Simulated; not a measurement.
## Geometry relaxation of TaC₃₅ (charge +1) (part 1 of 4)

- system: TaC₃₅ (defect cell, 36 atoms in the cell, total charge +1)
- method: DFT, PBE, plane-wave PAW, default files, scalar-relativistic, no spin polarisation

The structure derives from an entry of the Crystallography Open Database. It belongs to a series of runs on one base structure; here: Ta on a C site, charge +1, ions relaxed.

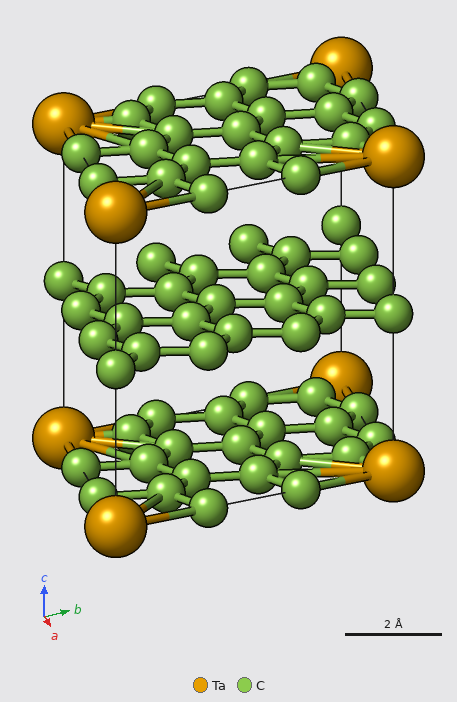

*The starting structure (ball-and-stick view of the cell of the calculation, seen at an oblique angle).*

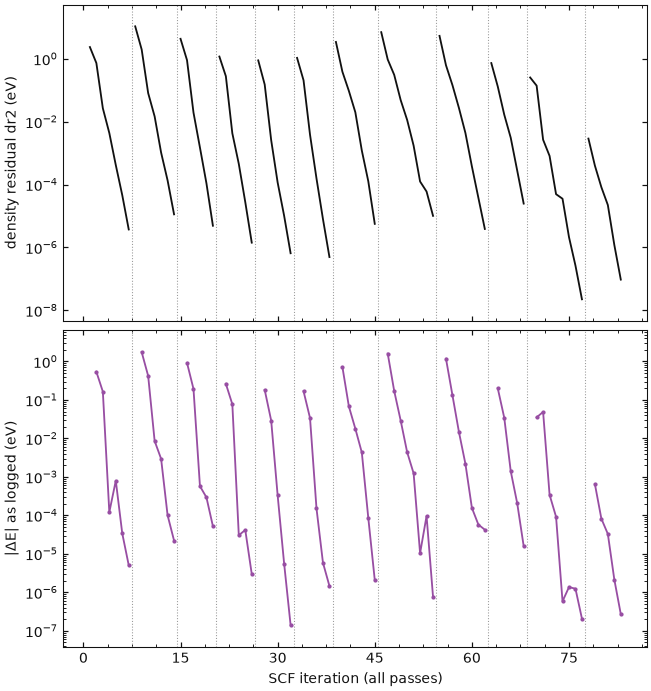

*Convergence of the self-consistent field: density residual dr2 and size of the energy change against the SCF iteration. The dotted lines part the SCF passes of the relaxation: geometry steps, rejected trials and re-solves on a re-selected basis.*

The 12 passes take 6 to 9 iterations each, 83 in all.

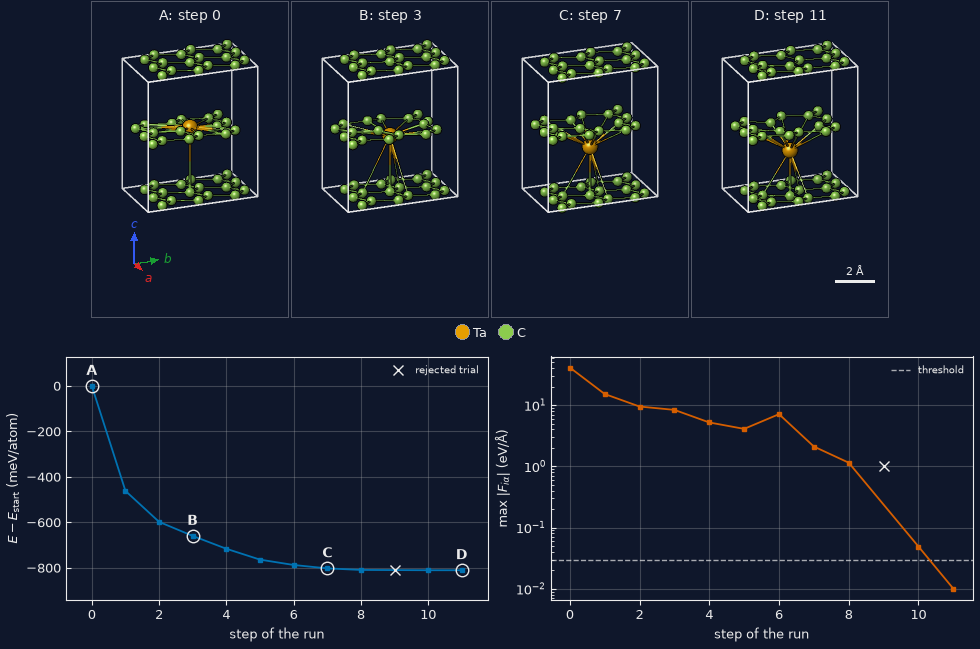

*Frames of the relaxation (ball-and-stick view of the cell of the calculation (origin shifted), seen slightly off an axis) above the curves, on which the letters mark them (the first geometry is step 0 here and step 1 in the log).*

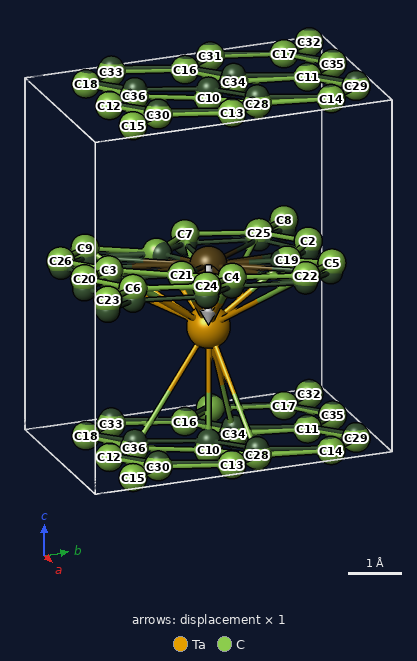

*Start (faint) and end (solid) with the displacements as white arrows, at true length (ball-and-stick view of the cell of the calculation (origin shifted), seen slightly off an axis).*

The atom that moves furthest is Ta1 (1.19 Å). Largest moves by element: Ta 1.19 Å, C 0.23 Å. The lattice vectors keep their values. Among the contacts that change: Ta1–C10 3.395 → 2.386 Å, Ta1–C28 3.651 → 2.713 Å, Ta1–C19 1.426 → 1.962 Å, Ta1–C2 2.470 → 2.844 Å. New near contacts form: Ta1–C10 (3.40 → 2.39 Å), Ta1–C28 (3.65 → 2.71 Å), Ta1–C34 (3.65 → 2.71 Å), Ta1–C36 (3.65 → 2.71 Å). Among the angles that change: Ta1–C25–C8 178.0° → 155.4°, Ta1–C4–C24 150.0° → 140.7°, Ta1–C4–C21 30.0° → 39.0°. The energy falls by 810 meV per atom in 11 geometry steps. The largest force component goes from 41 to 0.01 eV/Å. The line search rejected the trial step at point 9 (counted from 0) and went back. (Atoms are counted from 1 in the order of the input.)

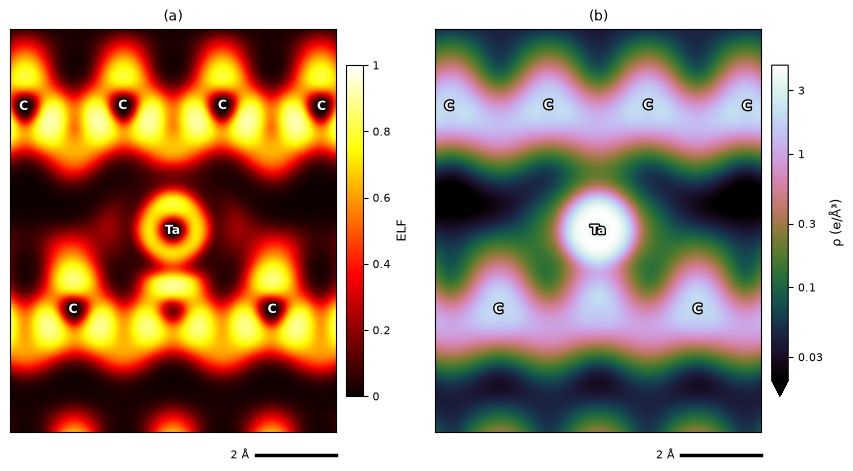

*(a) ELF; (b) valence electron density on the (101) plane of the calculation cell.*

Atoms in the plane: Ta and C. Away from the nuclei the density in this plane falls to 0.01 e/Å³ at its lowest. The strong features right at Ta lie inside the PAW spheres (semicore, d or f shells) and say nothing about bonding. The fields are those of the smooth PAW valence density.

The input that produced these results follows, with the program's output.

### The input
```yaml
crystal:
  lattice:
    - [7.41, 0.0, 0.0]
    - [-3.705, 6.4172482419, 0.0]
    - [0.0, 0.0, 6.79]
  atoms:
    - { symbol: Ta, position: [0.0, 0.0, 0.0] }
    - { symbol: C, position: [0.0, 0.3333333333, 0.0] }
    - { symbol: C, position: [0.0, 0.6666666667, 0.0] }
    - { symbol: C, position: [0.3333333333, 0.0, 0.0] }
    - { symbol: C, position: [0.3333333333, 0.3333333333, 0.0] }
    - { symbol: C, position: [0.3333333333, 0.6666666667, 0.0] }
    - { symbol: C, position: [0.6666666667, 0.0, 0.0] }
    - { symbol: C, position: [0.6666666667, 0.3333333333, 0.0] }
    - { symbol: C, position: [0.6666666667, 0.6666666667, 0.0] }
    - { symbol: C, position: [0.0, 0.0, 0.5] }
    - { symbol: C, position: [0.0, 0.3333333333, 0.5] }
    - { symbol: C, position: [0.0, 0.6666666667, 0.5] }
    - { symbol: C, position: [0.3333333333, 0.0, 0.5] }
    - { symbol: C, position: [0.3333333333, 0.3333333333, 0.5] }
    - { symbol: C, position: [0.3333333333, 0.6666666667, 0.5] }
    - { symbol: C, position: [0.6666666667, 0.0, 0.5] }
    - { symbol: C, position: [0.6666666667, 0.3333333333, 0.5] }
    - { symbol: C, position: [0.6666666667, 0.6666666667, 0.5] }
    - { symbol: C, position: [0.1111111111, 0.2222222222, 0.005] }
    - { symbol: C, position: [0.1111111111, 0.5555555556, 0.005] }
    - { symbol: C, position: [0.1111111111, 0.8888888889, 0.005] }
    - { symbol: C, position: [0.4444444444, 0.2222222222, 0.005] }
    - { symbol: C, position: [0.4444444444, 0.5555555556, 0.005] }
    - { symbol: C, position: [0.4444444444, 0.8888888889, 0.005] }
    - { symbol: C, position: [0.7777777778, 0.2222222222, 0.005] }
    - { symbol: C, position: [0.7777777778, 0.5555555556, 0.005] }
    - { symbol: C, position: [0.7777777778, 0.8888888889, 0.005] }
    - { symbol: C, position: [0.2222222222, 0.1111111111, 0.505] }
    - { symbol: C, position: [0.2222222222, 0.4444444444, 0.505] }
    - { symbol: C, position: [0.2222222222, 0.7777777778, 0.505] }
    - { symbol: C, position: [0.5555555556, 0.1111111111, 0.505] }
    - { symbol: C, position: [0.5555555556, 0.4444444444, 0.505] }
    - { symbol: C, position: [0.5555555556, 0.7777777778, 0.505] }
    - { symbol: C, position: [0.8888888889, 0.1111111111, 0.505] }
    - { symbol: C, position: [0.8888888889, 0.4444444444, 0.505] }
    - { symbol: C, position: [0.8888888889, 0.7777777778, 0.505] }
total_charge: 1
kpoints:
  mp_grid: { grid: [3, 3, 3] }
scf:
  occupations: { method: fermi_dirac, width: 0.01 }
hamiltonian:
  xc: pbe
  pseudopotentials: { kind: paw }
output:
  forces: true
  stress: true
  populations: true
  efg: { quadrupole_moments_barn: { Ta: 3.17 }, contact_densities: true }
  write_density: true
  write_potential: true
  elf: true
  volumetric_format: npy
relax:
  f_tol: 0.03
  max_steps: 40
```

Launched with:
```bash
dft run input.yaml --threads 1 --pin off --max-ram 2560MiB --backend cpu --events-out ev --progress --plain --runs-dir out
```

### What the program printed
```
Warning: output.stress: scf.convergence.dr2_threshold = 1e-7 eV (the SCF's general default) is looser than the 3.6e-9 eV advised for a printed stress (1e-10 eV for each atom of the cell: 36). What an SCF threshold leaves in a stress goes as its square root, and in the free energy as the threshold itself, and one threshold admits the most on a small cell: of the crystals measured, under no hybrid functional and no lock of the moments, on runs that ended without the residual-converged pass, on stresses that held no estimate of that error, the worst erred by over 100 MPa in a component at 1e-7 eV an atom and by under 5 at 1e-10. Every solve of this run answers to scf.convergence.dr2_threshold, and the tensor of one is reported: a single SCF on the reported geometry and on this run's grids (its basis.xc_grid and basis.ecutrho_ratio typed), with scf.convergence.dr2_threshold at 3.6e-9 eV or tighter, prints it and tightens no other solve. Else set scf.convergence.dr2_threshold to 3.6e-9 eV or tighter. The threshold is an SCF's pass mark: one that does not reach it within its budget of iterations ends unconverged, or closes short of it on a stop that the run arms, and scf.convergence.dr2_threshold's page says what that costs each kind of run
Ta: output.efg is read without spin–orbit coupling, which moves field gradients at and beside such atoms by some per cent and up to a factor of two; PAW files take it under magnetization.noncollinear and magnetization.spin_orbit
Engine: dft, x86_64-unknown-linux-gnu
Pseudopotentials: kind: paw
Pseudopotential: Ta, paw, valence charge 13, recommended cutoff 420 eV (normal), Ta.paw
Pseudopotential: C, paw, valence charge 4, recommended cutoff 420 eV (normal), C.paw
Functional definition: PBE
  parameter kappa = 0.804
  parameter beta = 0.06672455060314922
  exchange = pbe_x(kappa = kappa, mu = beta*pi^2/3)
  correlation = pbe_c(beta = beta)
Crystal: 36 atoms, lattice volume = 322.877 Å³
Basis set: ecut = 420 eV, 6299 PW (Γ), exchange–correlation on 100×100×96 points (8 copies of the dense FFT grid, shifted against one another)
Bands: 112, of which v1, the nominal top of the filled ones, is band 76 counted from 1 (75 counted from 0)
Symmetry: 6 space group operations
Space group: P3m1 (ITA 156), of the structure as read, at distance tolerance 6.9e-5 Å
k-points: 7 of 27 (time reversal used)
Non-local potential: Ta, projectors of the file, l = 0: 3, l = 1: 2, l = 2: 2, l = 3: 1
Non-local potential: C, projectors of the file, l = 0: 2, l = 1: 2, l = 2: 1
PAW form: soft (Blöchl's): semilocal exchange-correlation on the pseudo side does not see the compensation charge
PAW one-centre angular grid: Ta, 590 points (default); XC on 64 Gauss nodes
PAW one-centre angular grid: C, 110 points (default); XC on 64 Gauss nodes
Initial density: superposition of atomic densities (neutral atoms scaled as one to the charged cell's electrons: chi_scale 0, normalization atom), corrected by the library's trained network
Initial wavefunctions: pseudopotential atomic-orbital guess
Functional: x = pbe(κ = 0.804, μ = 0.2195149727645171), c = pbe(β = 0.06672455060314922)
SCF iter   1: F=—  HF=-18688.082719 eV  |F-HF|=—  |Δ(HF+E_count)|=         —  Δρ=2.26e-2  dr2=2.37e0  ethr=1.77e-3  ⟨swp⟩=6.3  Hψ=3563  notcnv=0  defer=156
preconditioner: auto → Resta (q_TF=auto, 2.406 Å⁻¹)  ε∞=3.7  [insulator: Δε(μ)=0.055 eV  Ē_g=15.043 eV  σ=0.010 eV  W_gap=0.73  n_scr=70 (ndim 8)  ℏωp=24.8 eV  f_vac=0.010  D(μ)=6.06/eV (n_scr^D=26)  ε∞_Penn≈3.7]
SCF iter   2: F=—  HF=-18687.542810 eV  |F-HF|=—  |Δ(HF+E_count)|=   5.40e-1  Δρ=1.18e-2  dr2=7.34e-1  ethr=1.56e-3  ⟨swp⟩=2.1  Hψ=993  notcnv=0  defer=167
SCF iter   3: F=—  HF=-18687.378050 eV  |F-HF|=—  |Δ(HF+E_count)|=   1.65e-1  Δρ=2.98e-3  dr2=2.68e-2  ethr=4.83e-4  ⟨swp⟩=3.0  Hψ=1196  notcnv=0  defer=192
SCF iter   4: F=—  HF=-18687.377929 eV  |F-HF|=—  |Δ(HF+E_count)|=   1.21e-4  Δρ=8.53e-4  dr2=4.36e-3  ethr=1.76e-5  ⟨swp⟩=2.6  Hψ=1030  notcnv=0  defer=200
SCF iter   5: F=—  HF=-18687.378726 eV  |F-HF|=—  |Δ(HF+E_count)|=   7.97e-4  Δρ=2.70e-4  dr2=4.17e-4  ethr=2.87e-6  ⟨swp⟩=2.1  Hψ=1148  notcnv=0  defer=200
SCF iter   6: F=—  HF=-18687.378760 eV  |F-HF|=—  |Δ(HF+E_count)|=   3.39e-5  Δρ=6.19e-5  dr2=4.59e-5  ethr=2.74e-7  ⟨swp⟩=2.0  Hψ=899  notcnv=0  defer=200
SCF iter   7: F=-18687.378752 eV  HF=-18687.378755 eV  |F-HF|=3.08e-6  |Δ(HF+E_count)|=   5.06e-6  Δρ=2.05e-5  dr2=3.73e-6  ethr=1.48e-8  ⟨swp⟩=11.0  Hψ=5683  notcnv=0
SCF 1 converged in 7 iterations: F = -18687.378752 eV  dr2 = 3.73e-6
  greatest PAW one-centre occupation: 1.000 electrons in one spin orbital (limit 2), on the Ta atom at site 0 (counted from 0), in its partial waves of l = 1
relax step   1: F+E_penalty+E_count = -18687.37875170 eV  Δ(F+E_penalty+E_count) = +0.000e0 eV  max|allowed force component| = 4.113e1 eV/Å  Δτ_max = 0.0000 Å  (7 SCF iters, dr2 threshold 2.25e-5 eV, accepted)
Initial density: handed on by an earlier stage of this run
Initial wavefunctions: those handed on with the density
SCF iter   1: F=—  HF=-18706.174819 eV  |F-HF|=—  |Δ(HF+E_count)|=         —  Δρ=3.95e-2  dr2=1.08e1  ethr=3.10e-3  ⟨swp⟩=5.0  Hψ=2927  notcnv=0  defer=127
preconditioner: auto → Resta (q_TF=auto, 2.406 Å⁻¹)  ε∞=3.7  [insulator: Δε(μ)=0.150 eV  Ē_g=14.963 eV  σ=0.010 eV  W_gap=1.00  n_scr=70 (ndim 8)  ℏωp=24.8 eV  f_vac=0.004  D(μ)=0.04/eV (n_scr^D=0)  ε∞_Penn≈3.7]
SCF iter   2: F=—  HF=-18704.425432 eV  |F-HF|=—  |Δ(HF+E_count)|=    1.75e0  Δρ=1.82e-2  dr2=1.97e0  ethr=3.10e-3  ⟨swp⟩=3.0  Hψ=1028  notcnv=0  defer=157
SCF iter   3: F=—  HF=-18704.003564 eV  |F-HF|=—  |Δ(HF+E_count)|=   4.22e-1  Δρ=3.87e-3  dr2=8.14e-2  ethr=1.30e-3  ⟨swp⟩=3.0  Hψ=1206  notcnv=0  defer=197
SCF iter   4: F=—  HF=-18703.994977 eV  |F-HF|=—  |Δ(HF+E_count)|=   8.59e-3  Δρ=1.79e-3  dr2=1.47e-2  ethr=5.35e-5  ⟨swp⟩=2.0  Hψ=1014  notcnv=0  defer=202
SCF iter   5: F=—  HF=-18703.992024 eV  |F-HF|=—  |Δ(HF+E_count)|=   2.95e-3  Δρ=3.50e-4  dr2=1.04e-3  ethr=9.69e-6  ⟨swp⟩=2.0  Hψ=1359  notcnv=0  defer=202
SCF iter   6: F=—  HF=-18703.991924 eV  |F-HF|=—  |Δ(HF+E_count)|=   1.01e-4  Δρ=1.11e-4  dr2=1.36e-4  ethr=6.83e-7  ⟨swp⟩=2.0  Hψ=1433  notcnv=0  defer=202
SCF iter   7: F=-18703.991892 eV  HF=-18703.991901 eV  |F-HF|=9.01e-6  |Δ(HF+E_count)|=   2.21e-5  Δρ=3.36e-5  dr2=1.13e-5  ethr=6.58e-8  ⟨swp⟩=9.4  Hψ=5989  notcnv=0
SCF 2 converged in 7 iterations: F = -18703.991892 eV  dr2 = 1.13e-5
[... from here on the iterations of each SCF are left out, up to the last one ...]
relax step   2: F+E_penalty+E_count = -18703.99189247 eV  Δ(F+E_penalty+E_count) = -1.661e1 eV  max|allowed force component| = 1.520e1 eV/Å  Δτ_max = 0.1953 Å  (7 SCF iters, dr2 threshold 1.00e-4 eV, accepted)
preconditioner: auto → Resta (q_TF=auto, 2.406 Å⁻¹)  ε∞=3.8  [insulator: Δε(μ)=0.078 eV  Ē_g=14.837 eV  σ=0.010 eV  W_gap=0.68  n_scr=70 (ndim 8)  ℏωp=24.8 eV  f_vac=0.009  D(μ)=5.72/eV (n_scr^D=26)  ε∞_Penn≈3.8]
SCF 3 converged in 6 iterations: F = -18708.893975 eV  dr2 = 4.90e-6
relax step   3: F+E_penalty+E_count = -18708.89397483 eV  Δ(F+E_penalty+E_count) = -4.902e0 eV  max|allowed force component| = 9.489e0 eV/Å  Δτ_max = 0.1942 Å  (6 SCF iters, dr2 threshold 1.00e-4 eV, accepted)
preconditioner: auto → Kerker (q_TF=auto, 2.406 Å⁻¹)  [metal: Δε(μ)=0.024 eV  Ē_g=14.757 eV  σ=0.010 eV  W_gap=0.47  n_scr=70 (ndim 8)  ℏωp=24.8 eV  f_vac=0.006  D(μ)=4.53/eV (n_scr^D=20)]
preconditioner: auto → Resta (q_TF=auto, 2.406 Å⁻¹)  ε∞=3.8  [insulator: Δε(μ)=0.113 eV  Ē_g=14.753 eV  σ=0.010 eV  W_gap=0.55  n_scr=70 (ndim 8)  ℏωp=24.8 eV  f_vac=0.006  D(μ)=5.38/eV (n_scr^D=26)  ε∞_Penn≈3.8]
SCF 4 converged in 6 iterations: F = -18711.120595 eV  dr2 = 1.42e-6
relax step   4: F+E_penalty+E_count = -18711.12059451 eV  Δ(F+E_penalty+E_count) = -2.227e0 eV  max|allowed force component| = 8.364e0 eV/Å  Δτ_max = 0.1952 Å  (6 SCF iters, dr2 threshold 1.00e-4 eV, accepted)
preconditioner: auto → Resta (q_TF=auto, 2.406 Å⁻¹)  ε∞=3.8  [insulator: Δε(μ)=0.070 eV  Ē_g=14.702 eV  σ=0.010 eV  W_gap=0.92  n_scr=70 (ndim 8)  ℏωp=24.8 eV  f_vac=0.007  D(μ)=0.91/eV (n_scr^D=0)  ε∞_Penn≈3.8]
SCF 5 converged in 6 iterations: F = -18713.154158 eV  dr2 = 6.54e-7
relax step   5: F+E_penalty+E_count = -18713.15415761 eV  Δ(F+E_penalty+E_count) = -2.034e0 eV  max|allowed force component| = 5.213e0 eV/Å  Δτ_max = 0.1952 Å  (6 SCF iters, dr2 threshold 1.00e-4 eV, accepted)
preconditioner: auto → Resta (q_TF=auto, 2.406 Å⁻¹)  ε∞=3.9  [insulator: Δε(μ)=0.087 eV  Ē_g=14.646 eV  σ=0.010 eV  W_gap=0.97  n_scr=70 (ndim 8)  ℏωp=24.8 eV  f_vac=0.008  D(μ)=0.53/eV (n_scr^D=0)  ε∞_Penn≈3.9]
SCF 6 converged in 6 iterations: F = -18714.871207 eV  dr2 = 4.94e-7
relax step   6: F+E_penalty+E_count = -18714.87120723 eV  Δ(F+E_penalty+E_count) = -1.717e0 eV  max|allowed force component| = 4.093e0 eV/Å  Δτ_max = 0.1914 Å  (6 SCF iters, dr2 threshold 1.00e-4 eV, accepted)
preconditioner: auto → Resta (q_TF=auto, 2.406 Å⁻¹)  ε∞=3.9  [insulator: Δε(μ)=0.088 eV  Ē_g=14.634 eV  σ=0.010 eV  W_gap=0.97  n_scr=70 (ndim 8)  ℏωp=24.8 eV  f_vac=0.021  D(μ)=0.38/eV (n_scr^D=0)  ε∞_Penn≈3.9]
preconditioner: auto → LDOS  [insulator: Δε(μ)=0.047 eV  Ē_g=14.691 eV  σ=0.010 eV  W_gap=0.82  n_scr=70 (ndim 8)  ℏωp=24.8 eV  f_vac=0.018  D(μ)=4.31/eV (n_scr^D=20)  ε∞_Penn≈3.8  β→1.0]
SCF 7 converged in 7 iterations: F = -18715.718581 eV  dr2 = 5.62e-6
relax step   7: F+E_penalty+E_count = -18715.71858125 eV  Δ(F+E_penalty+E_count) = -8.474e-1 eV  max|allowed force component| = 7.123e0 eV/Å  Δτ_max = 0.2000 Å  (7 SCF iters, dr2 threshold 1.00e-4 eV, accepted)
preconditioner: auto → Resta (q_TF=auto, 2.406 Å⁻¹)  ε∞=3.9  [insulator: Δε(μ)=0.163 eV  Ē_g=14.683 eV  σ=0.010 eV  W_gap=1.00  n_scr=70 (ndim 8)  ℏωp=24.8 eV  f_vac=0.072  D(μ)=0.01/eV (n_scr^D=0)  ε∞_Penn≈3.9]
SCF 8 converged in 9 iterations: F = -18716.257432 eV  dr2 = 1.01e-5
```

Cost: a run of the calculation behind this (36 atoms in its input) took 2.8 min of wall time on one thread of Intel Xeon 6975P-C (Granite Rapids). The host was shared, and the program was a development build.
